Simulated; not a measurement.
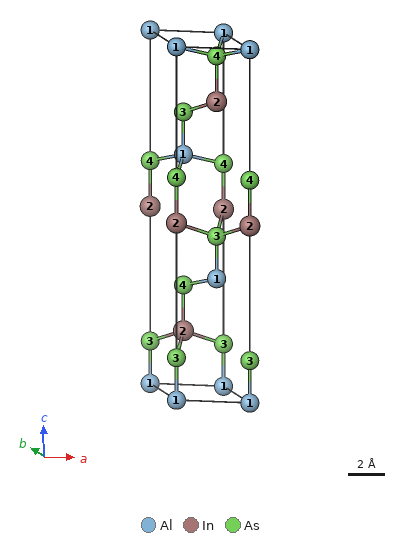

*The input geometry (ball-and-stick view of the cell 3 times as large as that of the calculation, set on its symmetry axes, seen slightly off an axis; atoms are numbered from 1 in the order of the input).*

Near neighbours in the crystal (not all of them lie inside the picture): Al has 4 As at 2.45 to 2.51 Å; In has 4 As at 2.59 to 2.64 Å; As has 1 Al at 2.45 Å and 3 In at 2.59 Å; As has 3 Al at 2.51 Å and 1 In at 2.64 Å.

# Single-point calculation, with input and output: AlInAs$_{2}$

AlInAs$_{2}$ (R3m, 4 atoms in the cell), computed with DFT PBEsol, scalar-relativistic, plane waves, PAW, no spin polarisation.

The structure was made by swapping elements on the sites of another compound; it need not be a known phase. It belongs to a series of runs on one base structure; here: band edges sought over the zone. Figures and captions count atoms from 1; the log counts them from 0 in places.

## Input file
```yaml
crystal:
  lattice:
    - [2.0780818101, 1.1997810925, 6.7920456013]
    - [-2.0780818101, 1.1997810925, 6.7920456013]
    - [0.0, -2.3995621849, 6.7920456013]
  atoms:
    - { symbol: Al, position: [0.0004149966, 0.0004149966, 0.0004149966] }
    - { symbol: In, position: [0.4992776717, 0.4992776717, 0.4992776717] }
    - { symbol: As, position: [0.8803508058, 0.8803508058, 0.8803508058] }
    - { symbol: As, position: [0.3699565259, 0.3699565259, 0.3699565259] }
basis:
  ecutwfc: 420
kpoints:
  mp_grid: { grid: [12, 12, 12] }
  band_path: { path: [VBM, CBM], npoints: 2 }
hamiltonian:
  xc: pbesol
scf:
  occupations: { method: gaussian, width: 0.01 }
output:
  forces: true
  stress: true
  eigenvalues: true
checkpoint:
  read: start.run
  write: ck
  compress: false
  write_wavefunctions: false
  write_every: 100000
```

Run as:
```bash
dft run input.yaml --threads 1 --pin off --max-ram 2560MiB --backend cpu --events-out ev --progress --plain --runs-dir out
```

## The program's output
```
basis.fft_grid_basis auto: the FFT boxes are laid along the combinations [[1, 0, -1], [0, 1, -1], [0, 0, 1]] of the cell's own vectors, 4.156, 4.156 and 7.203 Å long. The dense box has 30×30×50 points. Along the cell's own vectors, as sized, it would have 50×50×50, 2.78 times as many. Of the 6 symmetry operations that the crystal satisfies within crystal.symmetry.tolerance (time reversal apart; of a slab, those that keep its plane) the dense box along the cell's own vectors carries 6, and the one as laid loses 4 of those. basis.fft_grid_basis: typed keeps the cell's own vectors: state it where this run's energies or levels are differenced outside the engine with another run's, or held beside a run that keeps those vectors.
Engine: dft, x86_64-unknown-linux-gnu
Pseudopotentials: kind: paw
Pseudopotential: Al, paw, valence charge 3, recommended cutoff 420 eV (normal), Al.paw
Pseudopotential: In, paw, valence charge 13, recommended cutoff 420 eV (normal), In.paw
Pseudopotential: As, paw, valence charge 15, recommended cutoff 420 eV (normal), As.paw
Functional definition: PBEsol
  exchange = pbesol_x
  correlation = pbesol_c
Crystal: 4 atoms, lattice volume = 101.605 Å³
Basis set: ecut = 420 eV, 1943 PW (Γ), FFT grids on a1−a3, a2−a3, a3, exchange–correlation on 60×60×100 points (8 copies of the dense FFT grid, shifted against one another)
Bands: 28, of which v1, the nominal top of the filled ones, is band 23 counted from 1 (22 counted from 0)
Symmetry: 6 space group operations
Space group: R3m (ITA 160), of the structure as read, at distance tolerance 4.7e-5 Å
k-points: 189 of 1728 (time reversal used)
Non-local potential: Al, projectors of the file, l = 0: 2, l = 1: 2, l = 2: 1
Non-local potential: In, projectors of the file, l = 0: 2, l = 1: 2, l = 2: 2, l = 3: 2
Non-local potential: As, projectors of the file, l = 0: 2, l = 1: 2, l = 2: 3, l = 3: 1
PAW form: soft (Blöchl's): semilocal exchange-correlation on the pseudo side does not see the compensation charge
PAW frozen core: Al, regenerated for the run's functional, and the local potential with it (the file was generated under x = pbe(κ = 0.804, μ = 0.2195149727645171), c = pbe(β = 0.06672455060314922))
PAW frozen core: In, regenerated for the run's functional, and the local potential with it (the file was generated under x = pbe(κ = 0.804, μ = 0.2195149727645171), c = pbe(β = 0.06672455060314922))
PAW frozen core: As, regenerated for the run's functional, and the local potential with it (the file was generated under x = pbe(κ = 0.804, μ = 0.2195149727645171), c = pbe(β = 0.06672455060314922))
PAW one-centre angular grid: Al, 110 points (default); XC on 64 Gauss nodes
PAW one-centre angular grid: In, 590 points (default); XC on 64 Gauss nodes
PAW one-centre angular grid: As, 590 points (default); XC on 64 Gauss nodes
Initial density: read from a saved state, or passed on in memory by an earlier SCF of this step, an earlier step, the calling program or the single point that the run made first
Stability of the state it starts from, as read at its close in the unpolarized treatment: not read negative (Ritz values of 1 − χ₀K, real part plus size of imaginary part, from 1.0 to 1.4, by its mixing steps under the symmetry group of the SCF that read it)
Initial wavefunctions: pseudopotential atomic-orbital guess
Functional: x = pbesol(κ = 0.804, μ = 0.12345679012345678), c = pbesol(β = 0.046)
iter 1 solved again at ethr=1.86e-7 eV; its pass at ethr=3.10e-3 eV (dr2=8.55e-5 eV) is discarded
SCF iter   1: F=—  HF=-15677.182041 eV  |F-HF|=—  |Δ(HF+E_count)|=         —  Δρ=1.02e-6  dr2=1.34e-9  ethr=1.86e-7  ⟨swp⟩=2.9  Hψ=36811  notcnv=0
eigensolver tolerance schedule: the retry pair's looser diagonalisation over-reported the residual by 63746.16 of it (diagonalisation noise at an unbounded share of the residual, at the tolerance the schedule requests for it); recorded, not acted on — ethr = c·dr2/N_el stays at c = 1.0e-1
preconditioner: auto → Resta (q_TF=auto, 2.391 Å⁻¹)  ε∞=3.4  [insulator: Δε(μ)=0.512 eV  Ē_g=12.019 eV  σ=0.010 eV  W_gap=1.00  n_scr=28 (ndim 8)  ℏωp=18.8 eV  f_vac=0.032  D(μ)=0.00/eV (n_scr^D=0)  ε∞_Penn≈3.4]
SCF iter   2: F=-15677.182041 eV  HF=-15677.182041 eV  |F-HF|=3.55e-10  |Δ(HF+E_count)|=   1.61e-7  Δρ=5.08e-7  dr2=4.33e-10  ethr=2.92e-12  ⟨swp⟩=6.6  Hψ=23260  notcnv=0
SCF 1 converged in 2 iterations: F = -15677.182041 eV  dr2 = 4.33e-10
  greatest PAW one-centre occupation: 0.999 electrons in one spin orbital (limit 2), on the As atom at site 2 (counted from 0), in its partial waves of l = 2
NSCF: frozen V_eff on 32 k-points
NSCF: frozen V_eff on 32 k-points
NSCF: frozen V_eff on 32 k-points
NSCF: frozen V_eff on 30 k-points
NSCF: frozen V_eff on 4 k-points
NSCF: frozen V_eff on 3 k-points
NSCF: frozen V_eff on 3 k-points
NSCF: frozen V_eff on 3 k-points
NSCF: frozen V_eff on 3 k-points
NSCF: frozen V_eff on 3 k-points
NSCF: frozen V_eff on 3 k-points
SCF converged after 2 iterations
Free energy (F): -15677.182041 eV
Harris-Foulkes:  -15677.182041 eV  (|F-HF|=3.55e-10)
Internal energy: -15677.182041 eV  (E = F + TS)
E sigma→0 (E₀):  -15677.182041 eV
Fermi energy:    7.355403 eV
--- Per-component energies (eV) ---
  E_band       = -590.936460
  E_kinetic    = 473.208711
  E_local      = -5589.625868  (includes V_loc(G=0)·N_el)
  E_nonlocal   = -957.523840
  E_hartree    = 2808.135656
  E_xc         = -409.719471
  E_vxc        = -286.991478  (∫ρ·V_xc dr)
  E_paw        = -8125.959943  (= ΣΔE_a)
  E_vpaw       = 153.724351  (= ΣTr[D̂ρ^β])
  E_aug_tail   = 0.000039  (compensation charges beyond the density's cutoff)
  E_ewald      = -3877.885224
  E_core_change = 2.187899  (= ΣΔE_core)
  E_smearing   = -0.000000  (= −TS)
  E_closure    = -0.000000  (closes the sum)
  Σ components = -15677.182041   (vs F -15677.182041, Δ=0.00e0)
--- Forces (eV/Å), atoms counted from 1 ---
  atom   1  Al     0.00000000     0.00000000     0.00315271
  atom   2  In     0.00000000    -0.00000000    -0.00642708
  atom   3  As     0.00000000     0.00000000     0.00592597
  atom   4  As    -0.00000000    -0.00000000    -0.00264969
  max |Σ_I F_I| component: 1.92e-6 eV/Å
--- Stress (GPa, compression-positive) ---
       -0.035626       0.000000       0.000000
        0.000000      -0.035626       0.000000
        0.000000       0.000000      -0.029455
  P = ⅓ Tr σ = -0.0336 GPa (-0.336 kbar)
--- Band table (eV; the first three rows and the last of 189) ---
  k-point 0: bands = ["-27.8748", "-27.8642", "-27.8642", "-27.8506", "-27.8506", "-27.7056", "-27.7056", "-27.6942", "-27.6900", "-27.6900", "-7.2010", "-7.1309", "-7.1309", "-7.0087", "-7.0087", "-4.8829", "-3.4513", "1.2621", "5.8799", "5.8799", "6.8192", "7.0996", "7.0996", "7.6111", "8.4679", "10.8683", "10.8683", "11.0038"]
  k-point 1: bands = ["-27.8748", "-27.8642", "-27.8642", "-27.8506", "-27.8505", "-27.7056", "-27.7056", "-27.6942", "-27.6900", "-27.6900", "-7.2035", "-7.1340", "-7.1271", "-7.0109", "-7.0084", "-4.8174", "-3.4123", "1.3120", "5.3534", "5.7996", "6.1888", "6.7974", "6.9508", "8.3830", "8.9124", "10.7448", "11.0762", "11.1663"]
  k-point 2: bands = ["-27.8747", "-27.8643", "-27.8642", "-27.8506", "-27.8504", "-27.7056", "-27.7054", "-27.6942", "-27.6900", "-27.6899", "-7.2156", "-7.1368", "-7.1173", "-7.0165", "-7.0069", "-4.6272", "-3.3041", "1.4445", "4.4573", "5.0688", "5.6028", "6.5067", "6.5977", "9.1321", "9.5340", "10.5396", "11.2777", "11.6103"]
  k-point 188: bands = ["-27.8748", "-27.8642", "-27.8642", "-27.8506", "-27.8506", "-27.7056", "-27.7056", "-27.6942", "-27.6900", "-27.6900", "-7.2033", "-7.1310", "-7.1310", "-7.0086", "-7.0086", "-4.3212", "-4.2754", "3.0868", "3.6713", "6.0273", "6.0273", "6.7989", "6.7989", "8.5120", "9.0095", "11.2584", "11.2584", "11.8645"]
```

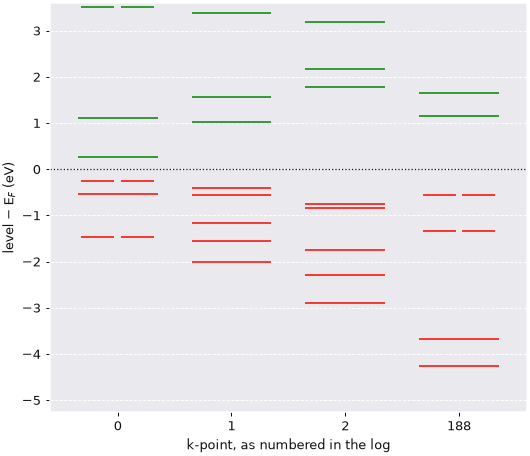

*Kohn–Sham levels near the Fermi level (dotted) at the few k-points that the log prints; levels within 0.02 eV of each other stand side by side.*

Among these points the highest filled and lowest empty levels are 0.51 eV apart, which is the gap on the mesh.

## Results in brief

```tsv
quantity	value
outcome	converged
space group (tolerance 0.01 Å)	R3m (160)
electrons treated	46
free energy	−15677.1820 eV
Fermi energy	7.355 eV
gap on the k-point mesh	0.51 eV
gap on the band path	0.51 eV
pressure	−0.03 GPa
largest force (length of the vector)	0.006 eV/Å
hardware	1 thread of Intel Xeon (Sapphire Rapids), 192 GiB of memory available, shared host
wall time	40 s
peak memory	0.68 GiB
```
